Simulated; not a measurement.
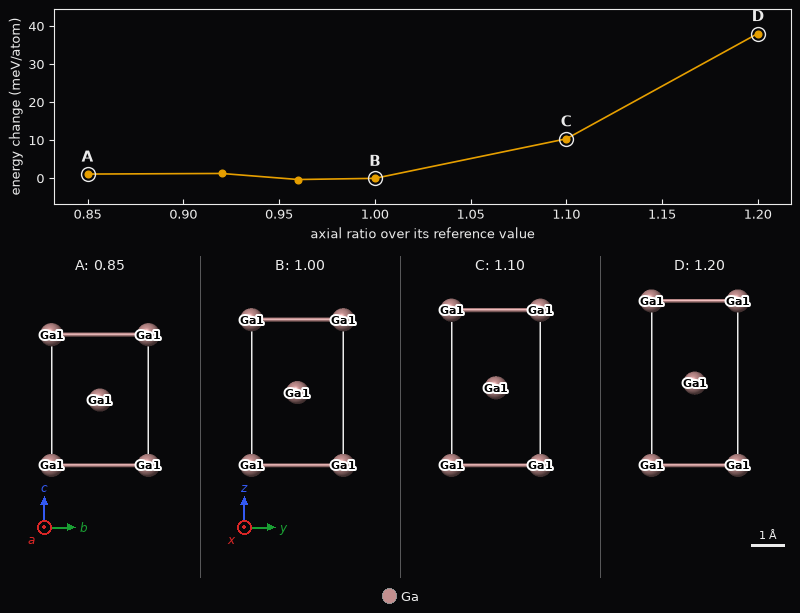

A scan of a crystal of Ga (I4/mmm): the ratio of the cell's length along z to its lengths across, counted as 1 for the reference, is changed at fixed volume (a c/a path), with the atoms kept at their fractional coordinates. x, y and z are the Cartesian axes of the input. The lettered frames are marked on the plot. Style: ball-and-stick. Shown: the conventional cell (2 times the calculation's cell), along the a axis. Lengths and directions refer to the drawn axes.

Method: DFT PBE+D3(BJ), scalar-relativistic, plane waves, PAW. Set-up: plane-wave cutoff 420 eV; k-point mesh 26 × 26 × 26; occupations gaussian; smearing width 0.15 eV; no spin polarisation. Energies (free energies at the smearing named) are counted from the cell as listed in its source, which wasn't relaxed.

Q: Describe the profile.

A: Of the computed points the lowest is at the relative ratio 0.96, −0.3 meV/atom. At the ends of the scan the energy is 1.1 meV/atom (0.85) and 38.1 meV/atom (1.20). The unrelaxed reference is under a pressure of 1.3 GPa. The distortion keeps the space group I4/mmm. At the relative ratio 1.20 the cell of the drawing goes a 2.808 → 2.642 Å, b 2.808 → 2.642 Å, c 4.458 → 5.034 Å.

The computed points:

```tsv
axial ratio over its reference value	energy change (meV/atom)
0.85	1.1
0.92	1.3
0.96	−0.3
1.00	0.0
1.10	10.4
1.20	38.1
```

Time and hardware: 6 of the runs behind this (PBE+D3(BJ) single point) took 12 to 16 s of wall time each (median 13 s), on one thread (processor not recorded). Launch command: `dft run input.yaml --threads 1 --pin off --max-ram 1228MiB --backend cpu --events-out ev --progress --plain --runs-dir out`. The program was a development build.
